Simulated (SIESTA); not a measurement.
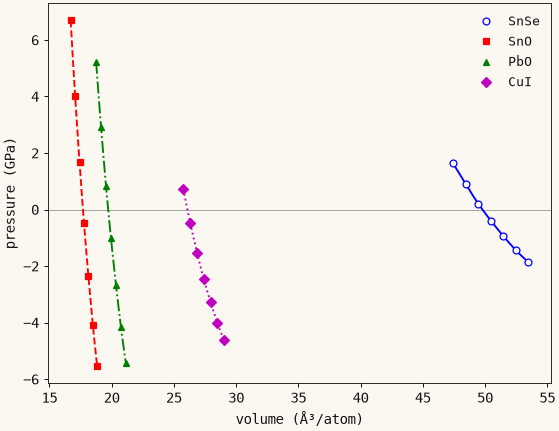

Plotted: pressure against volume, with one curve for each compound, for CuI, PbO, SnO and SnSe (all in space group P4/nmm (No. 129)).

Calculation (SIESTA 5.4.2): DFT in numerical atomic orbitals with pseudopotentials, no spin polarisation; energies at scaled volumes of the given cell, shape and fractions fixed, counted from the fit's minimum, third-order Birch-Murnaghan fit. Level: LDA.

```tsv
setting	value
occupations	Fermi–Dirac
smearing width	0.05 eV
potentials	PseudoDojo 0.4 standard, converted to PSML, two zetas on semicore shells
```

Settings that differ: SnSe: k mesh 6×6×3; SnO: k mesh 7×7×6; PbO: k mesh 7×7×6; CuI: k mesh 7×7×4.

**Order the curves by fitted equilibrium volume, smallest first.**

SnO 17.687, PbO 19.713, CuI 26.079, SnSe 49.793 Å³/atom.

**Order the curves by fitted bulk modulus, smallest first.**

SnSe 30.5, CuI 56.4, PbO 92.1, SnO 102.4 GPa.

**For SnSe: how does the pressure vary with volume?**

It falls from 1.63 GPa at volume 47.43 Å³/atom to −1.86 GPa at 53.49 Å³/atom, and changes sign near 49.8 Å³/atom.

**For SnO: read off the course of the pressure.**

It falls from 6.69 GPa at volume 16.70 Å³/atom to −5.54 GPa at 18.84 Å³/atom, and changes sign near 17.69 Å³/atom.

Limits of the calculation: mulliken charges of long orbitals; short basis over semicore shells (CuI); spin-orbit coupling left out, heavy elements (PbO); the atomic fractions, and in a volume scan the shape, are frozen while scaling, which makes layered, chain and framework solids too stiff.

Cost: 4 timed runs behind this (LDA equation of state; inputs of 4 atoms) needed 4 to 12 min of wall time each, on one thread of Arm Neoverse V1 or Intel Xeon 6975P-C (Granite Rapids). The hosts were shared, so the times are rough.
